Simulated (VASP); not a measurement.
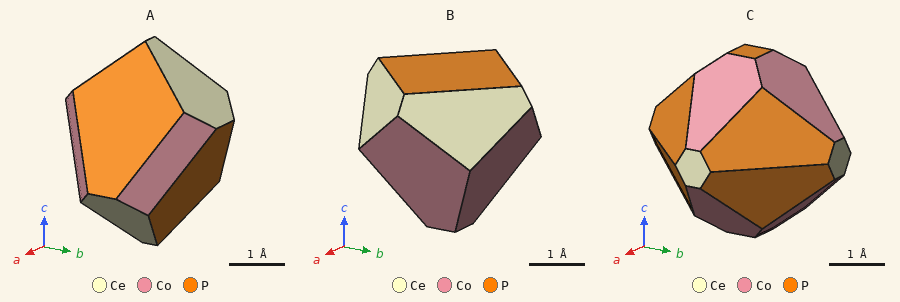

Computed Voronoi cells of the 3 sites of this structure, drawn to one scale and in one orientation; each face has the colour of the neighbour behind it.

CeCo2P2, space group I4/mmm (No. 139), a = 3.912 Å, b = 3.912 Å, c = 9.399 Å, α = 90.00°, β = 90.00°, γ = 90.00°

```tsv
site	Wyckoff	x	y	z
Ce	2a	0.0000	0.0000	0.0000
Co	4d	0.5000	0.0000	0.2500
P	4e	0.0000	0.0000	0.3688
```

Source: a cell listed in the Materials Project, as set up for an electronic-structure calculation.

Which cell belongs to which site?

A is Co (12 faces above 1 % of the solid angle, 13.1 Å³, facing P 59 %, Ce 22 %, Co 19 %); B is P (9 faces above 1 % of the solid angle, 13.3 Å³, facing Co 59 %, Ce 26 %, P 15 %); C is Ce (16 faces above 1 % of the solid angle, 19.2 Å³, facing P 52 %, Co 44 %, Ce 3 %).

The PBE single point behind this (5 atoms in its input) needed 15 min of wall time on one MPI rank of Intel Xeon 6975P-C (Granite Rapids). Launch command: `mpirun -np 1 vasp_std > vasp.out`. The host was shared with other jobs.
